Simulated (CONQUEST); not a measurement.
**Single-point calculation of FeAs$_{2}$ (part 2 of 2)**

Continued. System: FeAs$_{2}$ (6 atoms in the cell). Method: Kohn-Sham DFT of a periodic cell, PBE, PseudoDojo NC PBE, spin-polarised (CONQUEST 1.3); 7×4×3 k-mesh, fermi-dirac of 0.05 eV, collinear spins. The structure derives from an entry of the Crystallography Open Database. It belongs to a series of runs on one base structure; here: atoms moved at random by about 0.05 A.

Geometry of the input (Å; fractional positions):
```
2.8822  0.0000  0.0000
0.0000  5.3012  0.0000
0.0000  0.0000  5.9858
As 0.4972  0.3207  0.8656
As 0.5089  0.6750  0.1411
As 0.0113  0.8265  0.6389
As 0.0130  0.1762  0.3717
Fe 0.4873  0.4992  0.4931
Fe 0.9863  0.0018  0.9994
```

### Log, continued
```
          Total number of electrons        :        92.000057834535767
          Number of electrons spin up      :        46.032215616412898
          Number of electrons spin down    :        45.967842218122875
          Spin polarisation (NeUP - NeDN)  :         0.064373398290023
    PulayMixSC: Pulay iteration    17 residual:              0.40207E-03
          Harris-Foulkes Energy            :      -674.915337111344343 Ha
          GroundState Energy (E-(1/2)TS)   :      -674.915463596611062 Ha
          Free Energy (E-TS)               :      -674.915590081877895 Ha
          DFT Total Energy                 :      -674.914968913621351 Ha
          Total number of electrons        :        92.000059913526599
          Number of electrons spin up      :        46.068605015872421
          Number of electrons spin down    :        45.931454897654184
          Spin polarisation (NeUP - NeDN)  :         0.137150118218237
    PulayMixSC: Pulay iteration    18 residual:              0.32606E-03
          Harris-Foulkes Energy            :      -674.915193919831381 Ha
          GroundState Energy (E-(1/2)TS)   :      -674.915336342212981 Ha
          Free Energy (E-TS)               :      -674.915478764594695 Ha
          DFT Total Energy                 :      -674.914912484510296 Ha
          Total number of electrons        :        92.000059685991545
          Number of electrons spin up      :        46.072564626880727
          Number of electrons spin down    :        45.927495059110825
          Spin polarisation (NeUP - NeDN)  :         0.145069567769902
    PulayMixSC: Pulay iteration    19 residual:              0.35626E-03
          Harris-Foulkes Energy            :      -674.915577493600154 Ha
          GroundState Energy (E-(1/2)TS)   :      -674.915680469462814 Ha
          Free Energy (E-TS)               :      -674.915783445325474 Ha
          DFT Total Energy                 :      -674.915583912887541 Ha
          Total number of electrons        :        92.000061259133361
          Number of electrons spin up      :        46.049510540259014
          Number of electrons spin down    :        45.950550718874347
          Spin polarisation (NeUP - NeDN)  :         0.098959821384668
    PulayMixSC: Pulay iteration    20 residual:              0.22208E-03
          Harris-Foulkes Energy            :      -674.915768051625378 Ha
          GroundState Energy (E-(1/2)TS)   :      -674.915856792816953 Ha
          Free Energy (E-TS)               :      -674.915945534008642 Ha
          DFT Total Energy                 :      -674.915743571081293 Ha
          Total number of electrons        :        92.000061274088551
          Number of electrons spin up      :        46.007276382519422
          Number of electrons spin down    :        45.992784891569137
          Spin polarisation (NeUP - NeDN)  :         0.014491490950284
    PulayMixSC: Pulay iteration    21 residual:              0.69308E-04
          Harris-Foulkes Energy            :      -674.915776272186349 Ha
          GroundState Energy (E-(1/2)TS)   :      -674.915865090274337 Ha
          Free Energy (E-TS)               :      -674.915953908362326 Ha
          DFT Total Energy                 :      -674.915766029590145 Ha
          Total number of electrons        :        92.000060246075833
          Number of electrons spin up      :        45.985252157484467
          Number of electrons spin down    :        46.014808088591359
          Spin polarisation (NeUP - NeDN)  :        -0.029555931106891
    PulayMixSC: Pulay iteration    22 residual:              0.56913E-04
          Harris-Foulkes Energy            :      -674.915786195275473 Ha
          GroundState Energy (E-(1/2)TS)   :      -674.915871581394299 Ha
          Free Energy (E-TS)               :      -674.915956967513125 Ha
          DFT Total Energy                 :      -674.915785456969729 Ha
          Total number of electrons        :        92.000059516160235
          Number of electrons spin up      :        45.999615205135221
          Number of electrons spin down    :        46.000444311025021
          Spin polarisation (NeUP - NeDN)  :        -0.000829105889800
    PulayMixSC: Pulay iteration    23 residual:              0.16752E-04
          Harris-Foulkes Energy            :      -674.915785811597743 Ha
          GroundState Energy (E-(1/2)TS)   :      -674.915871671771356 Ha
          Free Energy (E-TS)               :      -674.915957531945082 Ha
          DFT Total Energy                 :      -674.915785843902427 Ha
          Total number of electrons        :        92.000058725092657
          Number of electrons spin up      :        45.999468225134471
          Number of electrons spin down    :        46.000590499958193
          Spin polarisation (NeUP - NeDN)  :        -0.001122274823722
    PulayMixSC: Pulay iteration    24 residual:              0.97524E-05
          Harris-Foulkes Energy            :      -674.915785506857674 Ha
          GroundState Energy (E-(1/2)TS)   :      -674.915871660188486 Ha
          Free Energy (E-TS)               :      -674.915957813519185 Ha
          DFT Total Energy                 :      -674.915785441684648 Ha
          Total number of electrons        :        92.000059123602739
          Number of electrons spin up      :        45.998843426322630
          Number of electrons spin down    :        46.001215697280117
          Spin polarisation (NeUP - NeDN)  :        -0.002372270957487
    PulayMixSC: Pulay iteration    25 residual:              0.67833E-05
          Harris-Foulkes Energy            :      -674.915785858972754 Ha
          GroundState Energy (E-(1/2)TS)   :      -674.915871903602465 Ha
          Free Energy (E-TS)               :      -674.915957948232176 Ha
          DFT Total Energy                 :      -674.915785390252040 Ha
          Total number of electrons        :        92.000059134333554
          Number of electrons spin up      :        46.000502672401325
          Number of electrons spin down    :        45.999556461932229
          Spin polarisation (NeUP - NeDN)  :         0.000946210469095
    PulayMixSC: Pulay iteration    26 residual:              0.41814E-05
          Harris-Foulkes Energy            :      -674.915786074992297 Ha
          GroundState Energy (E-(1/2)TS)   :      -674.915871971583670 Ha
          Free Energy (E-TS)               :      -674.915957868174928 Ha
          DFT Total Energy                 :      -674.915786023736587 Ha
          Total number of electrons        :        92.000059216347935
          Number of electrons spin up      :        46.000549172163147
          Number of electrons spin down    :        45.999510044184788
          Spin polarisation (NeUP - NeDN)  :         0.001039127978359
    PulayMixSC: Pulay iteration    27 residual:              0.26368E-05
          Harris-Foulkes Energy            :      -674.915785896188254 Ha
          GroundState Energy (E-(1/2)TS)   :      -674.915871938983969 Ha
          Free Energy (E-TS)               :      -674.915957981779684 Ha
          DFT Total Energy                 :      -674.915785835272686 Ha
          Total number of electrons        :        92.000059123890367
          Number of electrons spin up      :        46.000112049945088
          Number of electrons spin down    :        45.999947073945279
          Spin polarisation (NeUP - NeDN)  :         0.000164975999809
    PulayMixSC: Pulay iteration    28 residual:              0.15956E-05
          Harris-Foulkes Energy            :      -674.915785900126934 Ha
          GroundState Energy (E-(1/2)TS)   :      -674.915871965935821 Ha
          Free Energy (E-TS)               :      -674.915958031744708 Ha
          DFT Total Energy                 :      -674.915785667085515 Ha
          Total number of electrons        :        92.000059132283525
          Number of electrons spin up      :        46.000108333888249
          Number of electrons spin down    :        45.999950798395282
          Spin polarisation (NeUP - NeDN)  :         0.000157535492967
    PulayMixSC: Pulay iteration    29 residual:              0.20714E-05
    PulayMixSC: Pulay iteration is reset !!  at  29 th iteration
          Harris-Foulkes Energy            :      -674.915785959347659 Ha
          GroundState Energy (E-(1/2)TS)   :      -674.915871940004649 Ha
          Free Energy (E-TS)               :      -674.915957920661526 Ha
          DFT Total Energy                 :      -674.915785954771650 Ha
          Total number of electrons        :        92.000059190630225
          Number of electrons spin up      :        46.000034539224345
          Number of electrons spin down    :        46.000024651405880
          Spin polarisation (NeUP - NeDN)  :         0.000009887818464
    PulayMixSC: Pulay iteration    30 residual:              0.55327E-06
    PulayMixSC: Reached SCF tolerance of  0.55327E-06 after     30 iterations
      | Number of electrons (u/d)=        46.000035       46.000025
      |* band energy as 2Tr[K.H] =      -113.657252512339539 Ha
      |  screened ion-ion energy =      -530.766728733135551 Ha
      |  Ha correction           =         0.168622228590811 Ha
      |  XC correction           =       -30.660422528064050 Ha
      | GS Energy as E-(1/2)TS   =      -674.915871940004649 Ha
      | Free Energy as E-TS      =      -674.915957920661526 Ha
      |* Harris-Foulkes energy   =      -674.915785959347659 Ha
      |* DFT total energy        =      -674.915785954771650 Ha
      |  estimated accuracy      =        -0.000000004576009 Ha

    force: Forces on atoms (Ha/a0)
    force:  Atom   X              Y              Z
    force:     1  -0.0020641692   0.0060612782  -0.0081805599
    force:     2  -0.0049202387   0.0053356083  -0.0052446013
    force:     3  -0.0053077824  -0.0104790510   0.0058135502
    force:     4  -0.0075776050  -0.0004594616  -0.0207244285
    force:     5   0.0095175940   0.0058589190   0.0199724738
    force:     6   0.0086594528  -0.0063508978   0.0082938480

    force: Maximum force :        0.02072443(Ha/a0) on atom         4 in z direction
    force: Force Residual:        0.01609833 Ha/a0
    force: Total stress:         -5.08966603    -0.30802146    -0.03021297 GPa
                            -0.30802146    -6.46701554     0.64972727
                            -0.03021297     0.64972727    -5.19152501
    force: Average pressure:      5.58273553 GPa

    force: Finished force
    get_E_and_F: Change in energy during last step of electronic optimisation: -0.59221E-07

    BIBLIOGRAPHY: Please consider citing the following references in the conquest.bib file

    CONQUEST:         Bowler2002pt, Miyazaki2004, Nakata2020
    Basis:            Bowler2019
    DM:               Bowler:2006xr
    Pseudopotentials: Hamann2013, Bowler2019
    XC functional:    Perdew1996
```

### File coords.dat
```
    5.4465686364     0.0000000000     0.0000000000
    0.0000000000    10.0178161319     0.0000000000
    0.0000000000     0.0000000000    11.3115226368
6
  0.4972160000   0.3206680000   0.8656430000 1 T T T
  0.5088700000   0.6749730000   0.1410510000 1 T T T
  0.0113320000   0.8265150000   0.6389180000 1 T T T
  0.0129740000   0.1762500000   0.3716510000 1 T T T
  0.4872820000   0.4992160000   0.4931000000 2 T T T
  0.9863410000   0.0018280000   0.9993970000 2 T T T
```

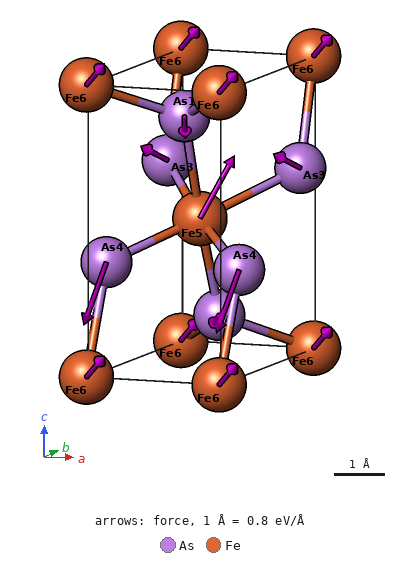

Fig. 1: Forces on the atoms as pink arrows (ball-and-stick view of the cell of the calculation, seen slightly off an axis; atoms are numbered from 1 in the order of the input). The largest act on Fe5 (1.18 eV/Å); As4 (1.13 eV/Å); Fe6 (0.70 eV/Å); As3 (0.67 eV/Å), among others. The geometry is not a stationary point of this energy.

### Key numbers

- outcome: converged
- space group (tolerance 0.01 Å): P1 (1)
- electrons treated: 92
- free energy: −18365.3988 eV
- Fermi energy: −5.696 eV
- gap on the k-point mesh: 0.24 eV
- net moment of the cell: 0.00 μB
- pressure: 5.58 GPa
- largest force (length of the vector): 1.177 eV/Å

The cell is under a pressure of 5.6 GPa at this level, so it is not at its volume of zero pressure.

Hardware used: one thread of AMD EPYC 7R43 (Zen 3). The host was shared with other jobs.
